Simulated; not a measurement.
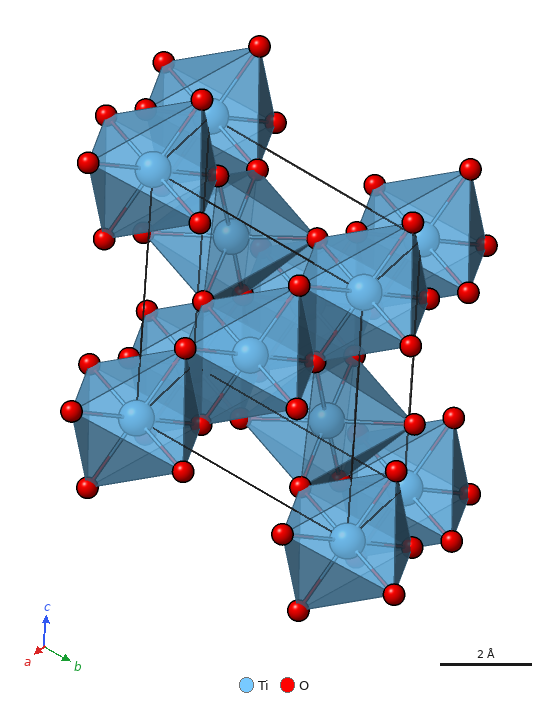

TiO₂, a = 5.518 Å, b = 5.518 Å, c = 5.518 Å, α = 114.80°, β = 106.87°, γ = 106.87°. View slightly off an axis, drawn as a polyhedral model. Atoms at the boundary of the unit cell (the box) are drawn once for each face, edge or corner they touch. Some neighbours outside the box are added. The cell is a structure listed in the Materials Project.

One fixed geometry was run with a growing Hubbard U on Ti d. Alike in all runs: unnamed code; functional PBE; potentials built-in PAW; cutoff 420 eV; k mesh 6 × 6 × 6 on the run's cell of 12 atoms; occupations fermi-dirac, width 0.05 eV; no spin polarisation; no spin-orbit coupling.

| U (eV) | gap (eV) | pressure (GPa) |
| --- | --- | --- |
| 0 | 1.84 | -1.4 |
| 1 | 1.94 | -0.6 |
| 2 | ? | ? |
| 3 | 2.15 | 1.1 |
| 4 | 2.26 | 2.0 |
| 5 | 2.38 | 3.0 |
| 6 | 2.51 | 4.0 |
| 8 | 2.78 | 6.2 |

Q: What would you expect at U = 2 eV?

A: At U = 2 eV the run gave a gap of 2.05 eV and a pressure of 0.2 GPa. A straight line between the neighbouring rows gives 2.04 eV, which is close.

Total energies at different U can't be compared. Gaps are the least found among the computed k-points, which can miss the band edges.

Caveat: the pressure holds a Pulay correction of +0.7 GPa for the finite cutoff.

Wall times with 12 atoms in the input: PBE+U band structure (7 runs), 18 to 23 s each; PBE band structure, 22 s. They ran on 4 threads of Arm Neoverse V2. Launch command: `dft run input.yaml --threads 4 --pin off --max-ram 11264MiB --backend cpu --events-out ev --progress --plain --runs-dir out`. Each time covers all that its run computed. The hosts were shared with other jobs. The program was a development build.
